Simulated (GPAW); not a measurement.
# Li2S (Fm-3m) in GPAW: equation of state

How stiff is Li2S in PBEsol, and what volume does it want? The cell is scaled to several volumes.

Everything below comes from runs of GPAW 26.7.0. Logs are shortened: lines on timing, memory, paths and dates and some standing lists are left out, and cuts for length are marked. The log counts tension as positive stress, the text compression.

## 1. The structure

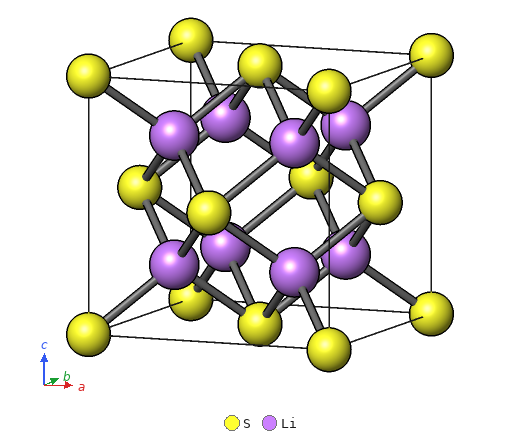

The structure, seen slightly off an axis (sulfur yellow, lithium purple).

## 2. Equation of state, PBEsol

The input, run.py:

```python
from ase import Atoms
from ase.eos import EquationOfState
from ase.io import Trajectory
from ase.units import GPa
from gpaw import GPAW, PW, setup_paths

setup_paths.insert(0, '.')

atoms = Atoms(['S', 'Li', 'Li'],
              cell=[[0.0, 2.8445, 2.8445],
                    [2.8445, 0.0, 2.8445],
                    [2.8445, 2.8445, 0.0]],
              scaled_positions=[[0.0, 0.0, 0.0],
                                [0.75, 0.75, 0.75],
                                [0.25, 0.25, 0.25]],
              pbc=True)

traj = Trajectory('eos.traj', 'w')
volumes, energies = [], []
for x in [0.94, 0.96, 0.98, 1.0, 1.02, 1.04, 1.06]:
    a = atoms.copy()
    a.set_cell(atoms.cell * x**(1 / 3), scale_atoms=True)
    calc = GPAW(mode=PW(800),
                xc='PBEsol',
                kpts={'size': (8, 8, 8), 'gamma': True},
                occupations={'name': 'fermi-dirac', 'width': 0.05},
                nbands=12,
                convergence={'density': 1e-05, 'energy': 1e-05},
                maxiter=150,
                txt=f'eos-{x:.2f}.txt')
    a.calc = calc
    energies.append(a.get_potential_energy(force_consistent=True))
    volumes.append(a.get_volume())
    p = -a.get_stress()[:3].mean() / GPa
    calc.write(f'eos-{x:.2f}.gpw')
    traj.write(a)
    print(f'{x:.2f} {volumes[-1]:10.4f} A^3 {energies[-1]:14.6f} eV {p:9.3f} GPa', flush=True)

v0, e0, B = EquationOfState(volumes, energies, eos='birchmurnaghan').fit()
print(f'V0 = {v0:.4f} A^3, E0 = {e0:.6f} eV, B0 = {B / GPa:.2f} GPa')
```

Potentials or basis: PAW data sets generated in the run's folder for this functional, pw.

Command:

```sh
$ gpaw-setup -f PBEsol Li S
$ OMP_NUM_THREADS=1 python run.py
```

Log:

```text
__  _  _
 | _ |_)|_||  |
 |__||  | ||/\| - 26.7.0

Input parameters:
  mode=PW(ecut=800.0),
  convergence={'density': 1e-05, 'energy': 1e-05},
  kpts=MonkhorstPack(size=(8, 8, 8), gamma=True),
  maxiter=150,
  nbands=12,
  occupations=Occupations(name='fermi-dirac', width=0.05),
  xc=XC(name='PBEsol')

Diagonalizing LCAO Hamiltonian
Converting LCAO to pw mode

                    Li

           Li

       S

Atoms  # Å, Bohr magnetons
|   | symbol |        x |        y |        z |    initial magnetic moments |
|---|--------|----------|----------|----------|-----------------------------|
| 0 |      S | 0.000000 | 0.000000 | 0.000000 | ( 0.0000,  0.0000,  0.0000) |
| 1 |     Li | 4.179649 | 4.179649 | 4.179649 | ( 0.0000,  0.0000,  0.0000) |
| 2 |     Li | 1.393216 | 1.393216 | 1.393216 | ( 0.0000,  0.0000,  0.0000) |

Unit cell  # Å
| periodic |        x |        y |        z |  lengths |    angles |
|----------|----------|----------|----------|----------|-----------|
|      yes | 0.000000 | 2.786433 | 2.786433 | 3.940611 | 60.000000 |
|      yes | 2.786433 | 0.000000 | 2.786433 | 3.940611 | 60.000000 |
|      yes | 2.786433 | 2.786433 | 0.000000 | 3.940611 | 60.000000 |

Number of symmetries: 48
Symmetry operations  # r_c * U_cc + t_c -> r_c
|    | kind |            matrix            |
|----|------|------------------------------|
|  0 |  σ   |  1, 0, 0,  1, 0,-1,  1,-1, 0 |
|  1 |  C2  |  1, 0, 0,  1,-1, 0,  1, 0,-1 |
|  2 |  E   |  1, 0, 0,  0, 1, 0,  0, 0, 1 |
|  3 |  σ   |  1, 0, 0,  0, 0, 1,  0, 1, 0 |
|  4 |  C4  |  1, 0,-1,  1, 0, 0,  1,-1, 0 |
|  5 |  S6  |  1, 0,-1,  1,-1, 0,  1, 0, 0 |
|  6 |  σ   |  1, 0,-1,  0, 1,-1,  0, 0,-1 |
|  7 |  C3  |  1, 0,-1,  0, 0,-1,  0, 1,-1 |
|  8 |  S6  |  1,-1, 0,  1, 0, 0,  1, 0,-1 |
|  9 |  C4  |  1,-1, 0,  1, 0,-1,  1, 0, 0 |
| 10 |  C3  |  1,-1, 0,  0,-1, 1,  0,-1, 0 |
| 11 |  σ   |  1,-1, 0,  0,-1, 0,  0,-1, 1 |
| 12 |  σ   |  0, 1, 0,  1, 0, 0,  0, 0, 1 |
| 13 |  C4  |  0, 1, 0,  0, 1,-1, -1, 1, 0 |
| 14 |  C3  |  0, 1, 0,  0, 0, 1,  1, 0, 0 |
| 15 |  S6  |  0, 1, 0, -1, 1, 0,  0, 1,-1 |
| 16 |  C2  |  0, 1,-1,  1, 0,-1,  0, 0,-1 |
| 17 |  σ   |  0, 1,-1,  0, 1, 0, -1, 1, 0 |
| 18 |  S4  |  0, 1,-1,  0, 0,-1,  1, 0,-1 |
| 19 |  C4  |  0, 1,-1, -1, 1, 0,  0, 1, 0 |
| 20 |  C3  |  0, 0, 1,  1, 0, 0,  0, 1, 0 |
| 21 |  σ   |  0, 0, 1,  0, 1, 0,  1, 0, 0 |
| 22 |  S6  |  0, 0, 1,  0,-1, 1, -1, 0, 1 |
| 23 |  C4  |  0, 0, 1, -1, 0, 1,  0,-1, 1 |
| 24 |  S4  |  0, 0,-1,  1, 0,-1,  0, 1,-1 |
| 25 |  C3  |  0, 0,-1,  0, 1,-1,  1, 0,-1 |
| 26 |  C2  |  0, 0,-1,  0,-1, 0, -1, 0, 0 |
| 27 |  S6  |  0, 0,-1, -1, 0, 0,  0,-1, 0 |
| 28 |  S4  |  0,-1, 1,  1,-1, 0,  0,-1, 0 |
| 29 |  C4  |  0,-1, 1,  0, 0, 1, -1, 0, 1 |
| 30 |  C2  |  0,-1, 1,  0,-1, 0,  1,-1, 0 |
| 31 |  σ   |  0,-1, 1, -1, 0, 1,  0, 0, 1 |
| 32 |  C3  |  0,-1, 0,  1,-1, 0,  0,-1, 1 |
| 33 |  S6  |  0,-1, 0,  0, 0,-1, -1, 0, 0 |
| 34 |  S4  |  0,-1, 0,  0,-1, 1,  1,-1, 0 |
| 35 |  C2  |  0,-1, 0, -1, 0, 0,  0, 0,-1 |
| 36 |  C2  | -1, 1, 0,  0, 1, 0,  0, 1,-1 |
| 37 |  S6  | -1, 1, 0,  0, 1,-1,  0, 1, 0 |
| 38 |  S4  | -1, 1, 0, -1, 0, 1, -1, 0, 0 |
| 39 |  C3  | -1, 1, 0, -1, 0, 0, -1, 0, 1 |
| 40 |  S6  | -1, 0, 1,  0, 0, 1,  0,-1, 1 |
| 41 |  C2  | -1, 0, 1,  0,-1, 1,  0, 0, 1 |
| 42 |  C3  | -1, 0, 1, -1, 1, 0, -1, 0, 0 |
| 43 |  S4  | -1, 0, 1, -1, 0, 0, -1, 1, 0 |
| 44 |  C2  | -1, 0, 0,  0, 0,-1,  0,-1, 0 |
| 45 |  i   | -1, 0, 0,  0,-1, 0,  0, 0,-1 |
| 46 |  σ   | -1, 0, 0, -1, 1, 0, -1, 0, 1 |
| 47 |  C2  | -1, 0, 0, -1, 0, 1, -1, 1, 0 |

BZ-sampling:
  Number of BZ points: 512
  Number of IBZ points: 29

  Monkhorst-Pack size: [8, 8, 8]
  Monkhorst-Pack shift: [0.0625, 0.0625, 0.0625]

K-points  # in reciprocal-cell coordinates
|     |                                coordinates |     weight |
|-----|--------------------------------------------|------------|
|   0 | (  0.00000000,   0.00000000,   0.00000000) | 0.00195312 |
|   1 | (  0.12500000,   0.12500000,   0.00000000) | 0.01171875 |
|   2 | (  0.12500000,   0.12500000,   0.12500000) | 0.01562500 |
|   3 | (  0.25000000,   0.12500000,   0.12500000) | 0.02343750 |
|   4 | (  0.25000000,   0.25000000,   0.00000000) | 0.01171875 |
|   5 | (  0.25000000,   0.25000000,   0.12500000) | 0.04687500 |
|   6 | (  0.25000000,   0.25000000,   0.25000000) | 0.01562500 |
|   7 | (  0.37500000,   0.25000000,  -0.37500000) | 0.04687500 |
|   8 | (  0.37500000,   0.25000000,   0.12500000) | 0.04687500 |
|   9 | (  0.37500000,   0.25000000,   0.25000000) | 0.04687500 |
| ... |                                            |            |
|  28 | (  0.50000000,   0.50000000,   0.50000000) | 0.00781250 |

Plane wave coefficients: 2252
Cutoff: 800.0 eV

Spin-components: 1 (collinear spins)
Bands:           12
Projectors:      15
Spin-degeneracy: 2
Datatype:        complex128

Parallelization:
  kpt:    1
  domain: 1
  band:   1

Density:
  Valence electrons: 8.0
  Components: 1
  Grid points: [27 27 27]
  Charge: 0.0  # |e|

Potential:
  Grid points: [27 27 27]

species:
  S:
    name:    Sulfur
    Z:       16.0
    valence: 6
    core:    10
    charge:  0.0  # [|e|]
    compensation charges:
      type: gauss
      rc: 0.24  # [Å]
      lmax: 2
    cutoffs:
      filter: 1.77  # [Å]
      core: 1.66  # [Å]
    projectors
    | kind |    occ | energy [eV] | rcut [Å] |
    |------|--------|-------------|----------|
    |   3s |  2.000 |     -17.192 |    0.974 |
    |   3p |  4.000 |      -6.978 |    0.979 |
    |    s |        |      10.020 |    0.974 |
    |    p |        |      20.234 |    0.979 |
    |    d |        |       0.000 |    0.900 |

    Using partial waves for S as LCAO basis

  Li:
    name:    Lithium
    Z:       3.0
    valence: 1
    core:    2
    charge:  0.0  # [|e|]
    compensation charges:
      type: gauss
      rc: 0.33  # [Å]
      lmax: 2
    cutoffs:
      filter: 1.91  # [Å]
      core: 2.55  # [Å]
    projectors
    | kind |    occ | energy [eV] | rcut [Å] |
    |------|--------|-------------|----------|
    |   2s |  1.000 |      -2.822 |    1.058 |
    |   2p |  0.000 |      -1.056 |    1.058 |
    |    s |        |      24.389 |    1.058 |
    |    p |        |      26.155 |    1.058 |
    |    d |        |       0.000 |    1.058 |

    Using partial waves for Li as LCAO basis

Reference energy: -11242.271076  # eV

eigensolver:
  PPCG
  Converge bands: occupied
  niter=2

density mixing:
  MSR1-Mixer
  Pratt-step length: 0.05
  Maximum mixing coefficient: 0.75
  Old densities: 10
  SVD Regularization: 0.005
  Good broyden scale: 1.0
  Trust region scale: 1.0
  Backstep threshold: 4.0
  History deletion threshold: 6.0
  Fourier metric: weight=20.0, sigma=0.015

occupation numbers:
  Fermi-Dirac:
    width: 0.0500  # eV

poisson solver:
  ecut: 6400.0  # eV

xc functional:
  name: PBEsol with 2 nearest neighbor stencil

convergence criteria:
- Maximum integral of absolute [dens]ity change: 1e-05 electrons / valence electron
- Maximum [total energy] change in last 3 cyles: 1e-05 eV / valence electron
- Maximum integral of absolute [eigenst]ate change: 4e-08 eV^2 / valence electron
maximum number of iterations: 150

SCF iterations
|iter     | |      energy | eigst |  dens |
|---------|-|-------------|-------|-------|
|iter:   1| |  -12.389311 | -0.34 |       |
|iter:   2| |  -12.366221 | -2.18 | -0.99 |
|iter:   3| |  -12.332291 | -2.06 | -1.01 |
|iter:   4| |  -12.336950 | -3.33 | -1.59 |
|iter:   5| |  -12.337405 | -4.01 | -2.10 |
|iter:   6| |  -12.337436 | -5.35 | -2.99 |
|iter:   7| |  -12.337439c| -6.74 | -3.52 |
|iter:   8| |  -12.337439c| -7.75c| -4.88 |
|iter:   9| |  -12.337439c| -8.26c| -5.20c|

Converged in 9 steps
Energy contributions relative to reference atoms: (reference = -11242.271076)

Energy contributions:
  Kinetic:          16.142583
  Coulomb:         -15.356103
  Zero:              0.102236
  External:          0.000000
  Xc:              -13.226155
  Entropy:          -0.000000
  Spinorbit:         0.000000
  ----------------------------
  Free energy:     -12.337439
  Extrapolated:    -12.337439

dipole moment: (-17.815246, -17.815246, -17.815246)  # |e|*Ang

Fermi level: 3.769
Eigenvalues  # (at kpt = [0.000, 0.000, 0.000])
| band index |      eig [eV] | occ [0-2] |
|------------|---------------|-----------|
|          0 |        -9.407 |     2.000 |
|          1 |         1.812 |     2.000 |
|          2 |         1.812 |     2.000 |
|          3 |         1.812 |     2.000 |
|          4 |         6.245 |     0.000 |
|          5 |         7.966 |     0.000 |
|          6 |         7.966 |     0.000 |
|          7 |         7.966 |     0.000 |
|          8 |        14.430 |     0.000 |
|          9 |        14.430 |     0.000 |
|         10 |        14.430 |     0.000 |
|         11 |        19.822 |     0.000 |

Gap: 3.163 eV
Transition (v -> c):
  (s=0, k=0, n=3, [0.00, 0.00, 0.00]) -> (s=0, k=24, n=4, [0.50, 0.50, 0.00])
Direct/indirect transitions are different
Direct gap: 4.432 eV
Transition at: (s=0, k=0, n=3, [0.00, 0.00, 0.00])

Stress tensor  # eV/Ang^3
|         x |         y |         z |
|-----------|-----------|-----------|
| -0.013879 | -0.000000 | -0.000000 |
| -0.000000 | -0.013879 |  0.000000 |
| -0.000000 |  0.000000 | -0.013879 |

# Writing to eos-0.94.gpw (mode='')
```

Run time: 86 s. Hardware: 1 thread of Arm Neoverse V2, shared host; peak memory 0.33 GiB.

Results:

```
Equilibrium volume                      : 15.14 Å³/atom
Bulk modulus                            : 42 GPa
Pressure derivative of the bulk modulus : 3.9
```

Energy against volume, from the lowest point:
| volume (Å³/atom) | energy (meV/atom) |
| --- | --- |
| 14.423 | 4.76 |
| 14.730 | 1.45 |
| 15.037 | 0.00 |
| 15.344 | 0.24 |
| 15.650 | 2.01 |
| 15.957 | 5.17 |
| 16.264 | 9.58 |

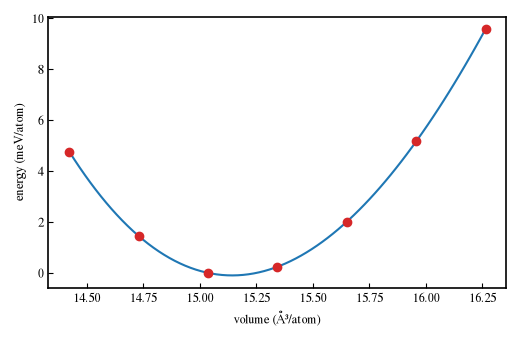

Energy against volume with the fitted curve.
